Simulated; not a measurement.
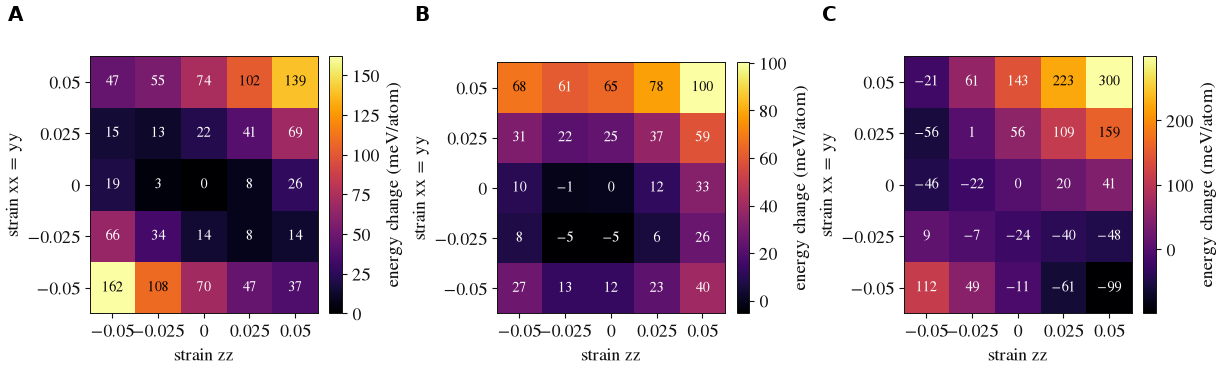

Each panel shows the map of the energy change over strain zz and strain xx = yy for one of these solids: Be, P6_3/mmc (No. 194), 8.2 Å³/atom; Nb, Fm-3m (No. 225), 18.9 Å³/atom; YAu, Pm-3m (No. 221), 22.5 Å³/atom.

Method: biaxial strain in the xy plane and strain along z of a crystal, fractional coordinates fixed, by plane-wave density functional theory with PAW datasets, free energies less that of the undisturbed cell, pressure positive in compression. Level: PBEsol, no spin polarisation.

**Match the panels to the solids.**

A is YAu (energy change from 0 meV/atom to 162 meV/atom); B is Be (energy change from −5 meV/atom to 100 meV/atom); C is Nb (energy change from −99 meV/atom to 300 meV/atom).

For Be, limits of the calculation: reference crystal is not relaxed.

For Nb, limits of the calculation: reference crystal is not relaxed.

For YAu, limits of the calculation: reference crystal is not relaxed.

Timing: 75 of the runs behind this (PBEsol single point) needed 1.8 to 15 s of wall time each (median 4.8 s), on one thread of Arm Neoverse V1 or Arm Neoverse V2. The hosts were shared, and the program was a development build.
